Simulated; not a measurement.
The structure in question:

```yaml
crystal:
  lattice:
    - [4.16994, 0.00000, 0.00000]
    - [0.00000, 4.16994, 0.00000]
    - [0.00000, 0.00000, 4.16994]
  atoms:
    - { symbol: Ti, position: [0.50000, 0.50000, 0.00000] }
    - { symbol: Ti, position: [0.50000, 0.00000, 0.50000] }
    - { symbol: Ti, position: [0.00000, 0.50000, 0.50000] }
    - { symbol: Al, position: [0.00000, 0.00000, 0.00000] }
    - { symbol: C, position: [0.50000, 0.50000, 0.50000] }
```

Question: Say what kind of structure these coordinates give.

Answer: Formula: Ti$_{3}$AlC. The atoms follow space group Pm-3m (No. 221); the Bravais lattice is primitive cubic. This arrangement goes by the name cubic antiperovskite. Atoms per cell: 5 (3 Ti, 1 Al, 1 C). The coordination shell of Ti holds four Al and two C in a distorted octahedral arrangement (2.95 Å to Al, 2.08 Å to C). The Al atoms are each bonded to twelve Ti in a cuboctahedral arrangement at 2.95 Å. C bonds to six Ti in an octahedral arrangement at 2.08 Å. Some metal-metal contacts may not be counted. The bonds build a three-dimensional framework.

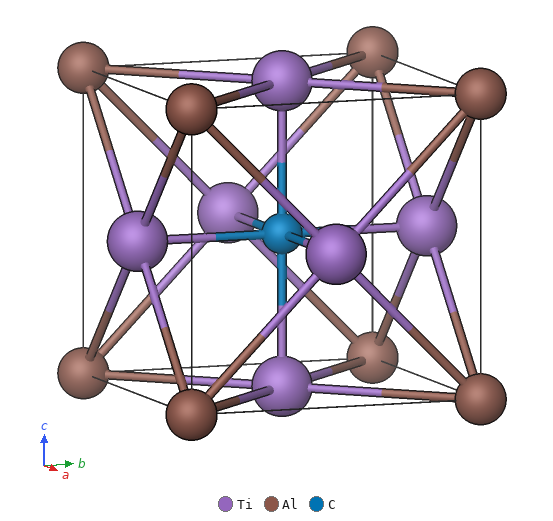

Ball-and-stick drawing of the structure, looking slightly off an axis. The lines enclose the conventional unit cell; boundary atoms appear with their images.

Provenance: a structure listed in the Materials Project. Earlier steps of the study may have refined or changed the cell and positions. It was the input of a calculation with the program.

Cost: a run of the PBE single point behind this (5 atoms in its input) took 5.1 s of wall time on 2 threads of Intel Xeon Platinum 8259CL (Skylake/Cascade Lake), with a peak memory of 0.39 GiB. The command was `dft run input.yaml --threads 2 --pin off --max-ram 5120MiB --backend cpu --events-out ev --progress --plain --runs-dir out`. The host was shared, so the time is rough. The program was a development build.
